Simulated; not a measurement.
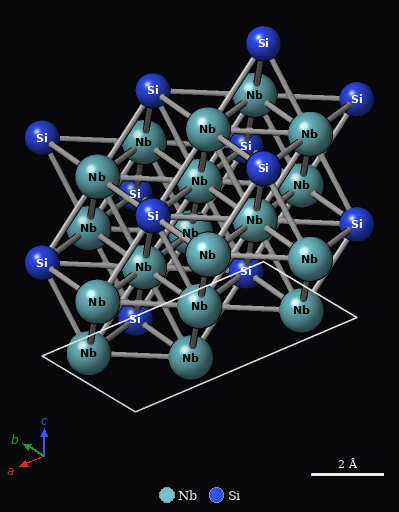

This is the input geometry for a constrained relaxation of a slab of composition Nb$_{3}$Si (cut from the Pm-3m phase). Style: ball-and-stick. Shown: the 2 × 1 repeat of the cell, outlined in the plane, without the vacuum, from a free direction.

Case: clean slab, lower half held. The slab is the (1 0 0) face of Nb3Si. 4 atoms are held fixed.

The calculation used DFT PBE, scalar-relativistic, plane waves, PAW.

The input:
```yaml
crystal:
  lattice:
    - [4.0694848267, 0.0, 0.0]
    - [0.0, 4.0694848267, 0.0]
    - [0.0, 0.0, 23.10422724]
  atoms:
    - { symbol: Nb, position: [0.0, 0.5, 0.3678980436] }
    - { symbol: Nb, position: [0.5, 0.0, 0.3678980436] }
    - { symbol: Nb, position: [0.5, 0.5, 0.4559660145] }
    - { symbol: Si, position: [0.0, 0.0, 0.4559660145] }
    - { symbol: Nb, position: [0.0, 0.5, 0.5440339855] }
    - { symbol: Nb, position: [0.5, 0.0, 0.5440339855] }
    - { symbol: Nb, position: [0.5, 0.5, 0.6321019564] }
    - { symbol: Si, position: [0.0, 0.0, 0.6321019564] }
basis:
  ecutwfc: 420
kpoints:
  mp_grid: { grid: [7, 7, 1] }
hamiltonian:
  xc: pbe
scf:
  occupations: { method: gaussian, width: 0.1 }
output:
  forces: true
  eigenvalues: true
relax:
  adjacent_minimum: "off"
  f_tol: 0.03
  max_steps: 70
  constraints: [{ sites: [0, 1, 2, 3] }]
efield:
  axis: 3
  dipole_correction: true
```

Q: Predict the outcome.

A: After 2 accepted moves (3 points after the start) the energy has fallen by 39.3 meV per cell of the calculation. Largest force component left free by the constraints: 0.65 eV/Å at the start, 0.015 eV/Å at the end. The line search rejected the trial step at point 1 of the run, counted from 0. The largest move is that of Si8, 0.12 Å along the normal (−c). By element the largest moves are Si 0.12 Å, Nb 0.02 Å. The cell stays as it was. Near-neighbour distances that change, for instance: Nb5–Si8 2.878 → 2.807 Å, Si4–Nb5 2.878 → 2.862 Å, Nb3–Nb5 2.878 → 2.862 Å, Nb5–Nb7 2.878 → 2.887 Å. The run took of the order of 70 core-seconds on a shared host.

After the run, drawn alike:

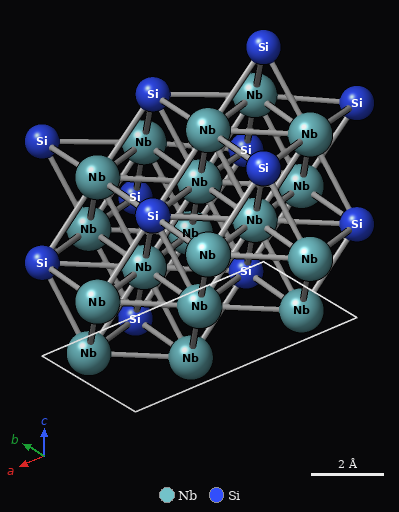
